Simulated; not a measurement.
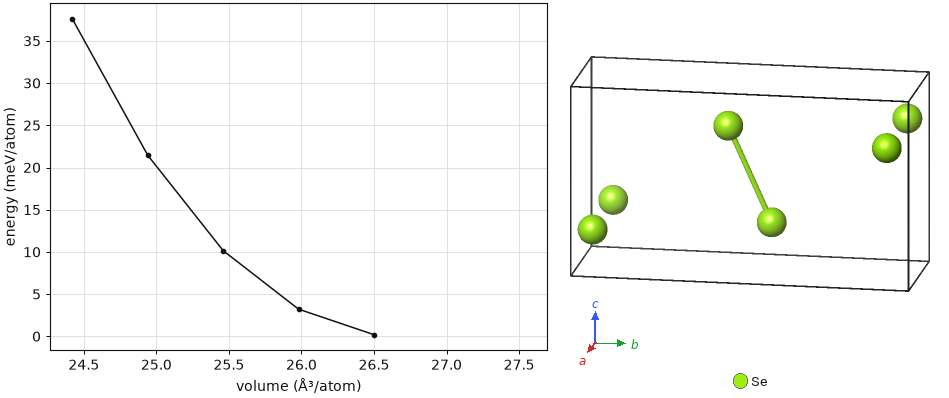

The picture above shows the energy against volume for Se, space group Cmcm (No. 63). The conventional cell is drawn beside the plot.

Cell as given: a = 4.273 Å, b = 4.273 Å, c = 4.613 Å, α = 90.00°, β = 90.00°, γ = 141.91°; 2 atoms.

Calculation: plane-wave DFT, no spin polarisation; energies at scaled volumes of the given cell, shape and fractions fixed, counted from the fit's minimum, third-order Birch-Murnaghan fit. Level: PBE.

k mesh 10×10×6; occupations Fermi–Dirac; smearing width 0.05 eV; potentials built-in PAW; wave cutoff 420 eV; density cutoff 1680 eV.

The points at volume 27.02 Å³/atom and 27.54 Å³/atom are left out of the plot. What values does the calculation give there?

```json
{"volume (Å³/atom)": "27.02", "energy (meV/atom)": "0.71"}
{"volume (Å³/atom)": "27.54", "energy (meV/atom)": "4.39"}
```

Keep in mind: the atomic fractions, and in a volume scan the shape, are frozen while scaling, which makes layered, chain and framework solids too stiff.

The PBE equation of state behind this (2 atoms in its input) took 15 s on 2 threads of Intel Xeon Platinum 8488C (Sapphire Rapids). The host was shared, and the program was a development build.
